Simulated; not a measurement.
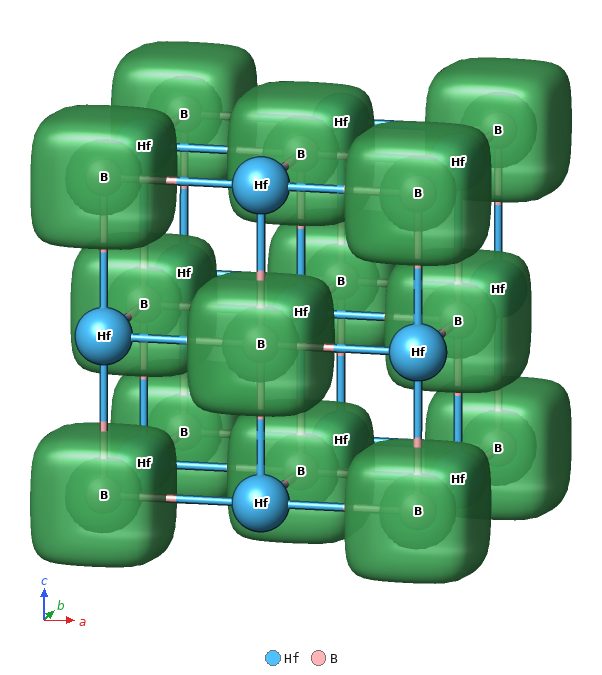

The picture shows: HfB. Isosurface of the electron localisation function at 0.55 (green), seen slightly off an axis. Core shells and regions of very low density are left out. Sticks mark near contacts.

Space group Fm-3m (the run itself found Immm); changed on purpose from its base cell (strain +0.0025 x Voigt [0, 0, 0, 1, 0, 0], atoms carried along); computed pressure about 30 GPa in this cell; computed without spin polarisation.

These are results of an electronic-structure code, DFT PBE, scalar-relativistic, plane waves, PAW, not measurements.

In a PAW calculation such maps are meaningful between the atoms, not at the nuclei.

Question: What do the ELF domains correspond to?

Answer: At this value the surface marks out four regions wrapped around B (the valence shell of each), counted in one cell of 8 atoms. Regions shared between cells count once. Profiles from the grid: Hf–B (2.31 Å): the ELF peaks at about 0.70 in the valence shell of B, 0.8 Å from its nucleus, and is about 0.25 at the midpoint.

Question: Metal or insulator at this level of theory?

Answer: It is metallic or semimetallic at this level of theory: no gap opens.

Timing: the PBE single point behind this (2 atoms in its input) took 36 s (wall time) on one thread of Arm Neoverse V1, with a peak memory of 0.58 GiB. Command: `dft run input.yaml --threads 1 --pin off --max-ram 2560MiB --backend cpu --events-out ev --progress --plain --runs-dir out`. The host was shared, so the time is rough. The program was a development build.
